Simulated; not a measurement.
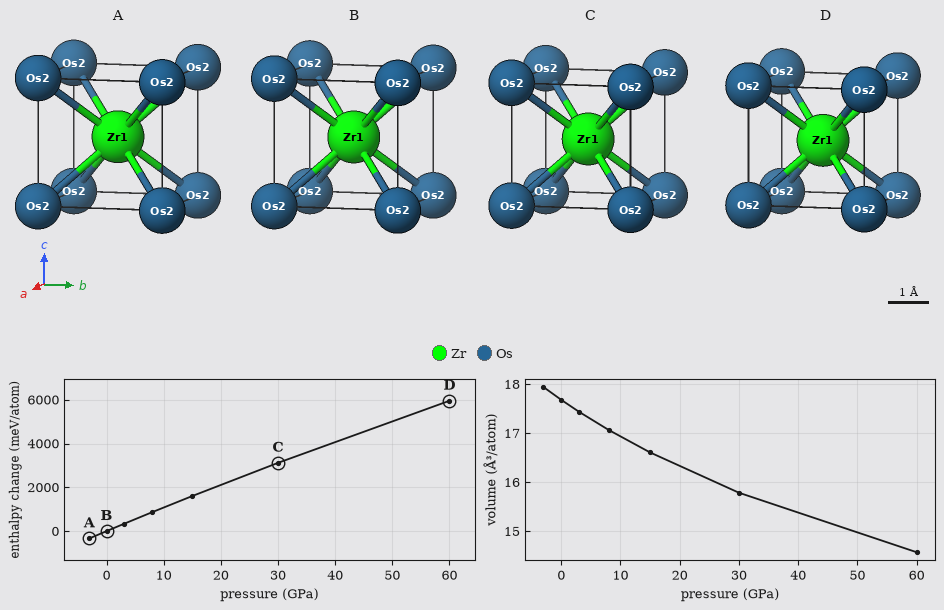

Members of a series of calculations on a crystal of ZrOs (set up in Pm-3m), marked on the first curve. A ball-and-stick model of the cell of the calculation, seen slightly off an axis.

All numbers below come from DFT PBE, scalar-relativistic, plane waves, PAW. Set-up: plane-wave cutoff 420 eV; k-point mesh 14 × 14 × 14; occupations gaussian; smearing width 0.1 eV; no spin polarisation.

Describe the series.

Answer. The structure is relaxed at several pressures. A (pressure −3.0 GPa): enthalpy change −333 meV/atom, volume 17.94 Å³ per atom. B (pressure 0.0 GPa): enthalpy change 0.0 meV/atom, volume 17.68 Å³ per atom. C (pressure 30.0 GPa): enthalpy change 3118 meV/atom, volume 15.78 Å³ per atom. D (pressure 60.0 GPa): enthalpy change 5952 meV/atom, volume 14.57 Å³ per atom. The rest compares A with D. The drawn cell changes as follows: a = b = c 3.298 → 3.077 Å (−6.7 %); the volume changes by −18.8 %. Among the bonded contacts that change: Os–Zr 2.856 → 2.665 Å.

Run times: 7 of the runs behind this (inputs of 2 atoms) took 4.1 to 21 s of wall time each (median 9.8 s), on one thread of Arm Neoverse V1 (where recorded). Of these: PBE cell relaxation, 21 s. Some hosts were shared with other jobs. The program was a development build.
